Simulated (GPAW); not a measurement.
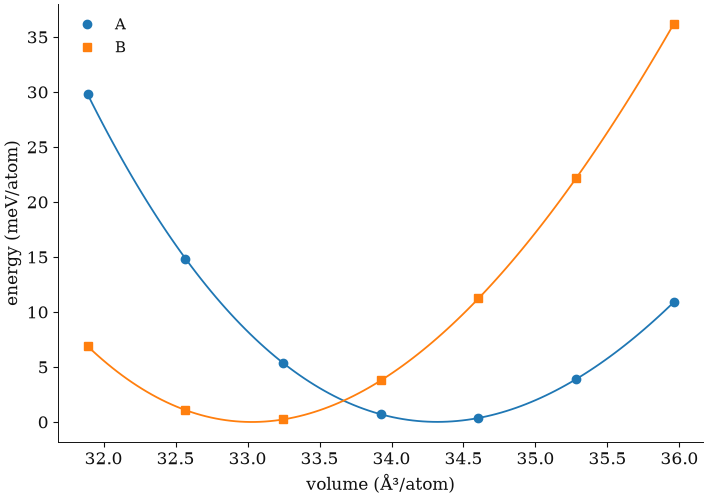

Plotted: energy against volume, with one curve for each functional, for Te (space group P3_121). The labels are replaced by letters. In alphabetical order the cases are: PBEsol; r2SCAN.

Computed with GPAW 26.7.0: PAW DFT in plane waves, on a grid or in atomic orbitals, no spin polarisation; energies at scaled volumes of the given cell, shape and fractions fixed, counted from the fit's minimum, third-order Birch-Murnaghan fit. All runs: no spin polarisation.

occupations Fermi–Dirac; smearing width 0.05 eV; wave cutoff 600 eV.

### Which letter stands for which functional?

A: r2SCAN; B: PBEsol.

Keep in mind: the atomic fractions, and in a volume scan the shape, are frozen while scaling, which makes layered, chain and framework solids too stiff.

Wall-clock times with 3 atoms in the input: r2SCAN equation of state, 5 min on 4 MPI ranks; PBEsol equation of state, 7.5 min on one thread. They ran on Arm Neoverse V2. This isn't a like-for-like benchmark. The hosts were shared, so the times are rough.
